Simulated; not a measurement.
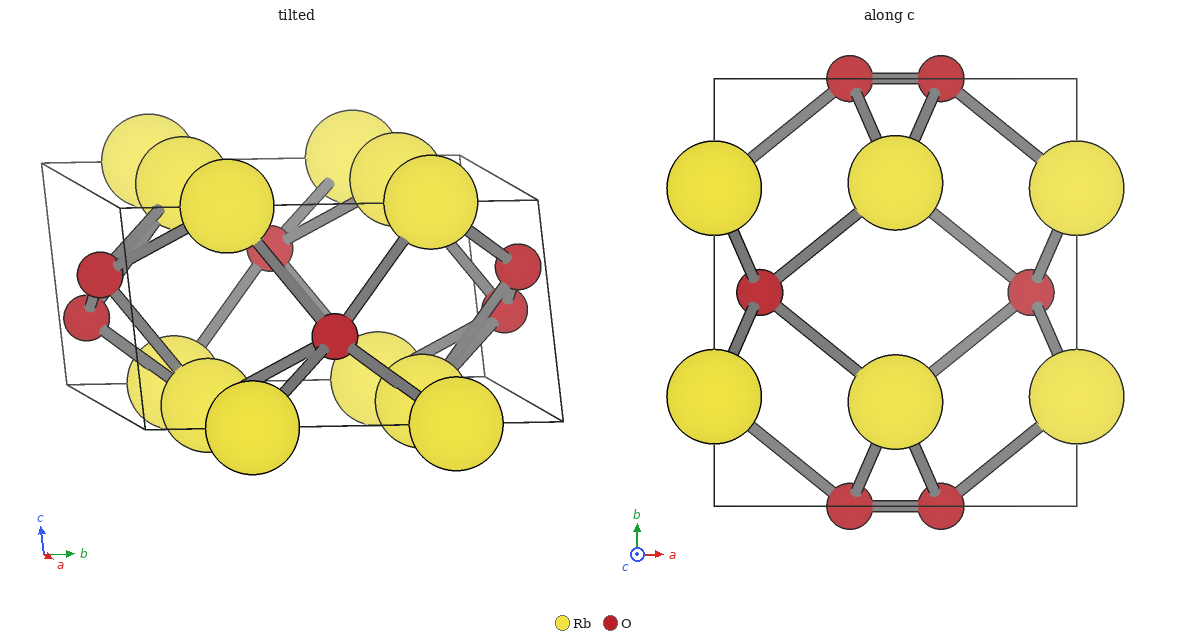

The image is a ball-and-stick drawing of a crystal, viewed slightly off an axis and along the c axis. The edges of the conventional unit cell are marked.

RbO, space group C2/m (No. 12), a = 7.230 Å, b = 7.064 Å, c = 4.180 Å, α = 90.00°, β = 124.10°, γ = 90.00°. The structure was taken from a structure listed in the Materials Project. The cell was then strained or its atoms displaced on purpose. The program was used for an electronic-structure calculation on it.

This one geometry was computed with an electronic-structure code (DFT, plane waves, PAW) at three levels of theory: HSE06, r2SCAN and PBE. It was relaxed with r2SCAN and then strained.

> Which level gives the highest pressure at this volume, and what does that say about its equilibrium volume?

Highest: PBE (1.6 GPa), which points to the largest equilibrium volume. Lowest, with the smallest volume: HSE06 (0.0 GPa) and r2SCAN (0.0 GPa). Levels within 0.5 GPa of each other can't be told apart.

> How does the band gap change with the level of theory?

PBE: a gap of 1.87 eV, indirect; r2SCAN: a gap of 2.26 eV, indirect; HSE06: a gap of 3.40 eV, indirect.

> Collect the results in a table.

| level | cutoff (eV) | k-mesh of the run's cell | gap (eV) | pressure (GPa) |
| --- | --- | --- | --- | --- |
| HSE06 | 420 | 6×6×6 | 3.40 | 0.0 |
| r2SCAN | 500 | 8×8×8 | 2.26 | 0.0 |
| PBE | 420 | 8×8×8 | 1.87 | 1.6 |

Gaps are taken on the k-mesh or band path of each run.

Wall time of the runs with 4 atoms in the input: PBE single point, 4.3 s; r2SCAN single point, 12 s; HSE06 single point, 2.2 min. They ran on 4 threads of Arm Neoverse V1. Launch command: `dft run input.yaml --threads 4 --pin off --max-ram 4608MiB --backend cpu --events-out ev --progress --plain --runs-dir out`. The times give a sense of scale, and aren't a controlled comparison. The hosts were shared with other jobs. The program was a development build.
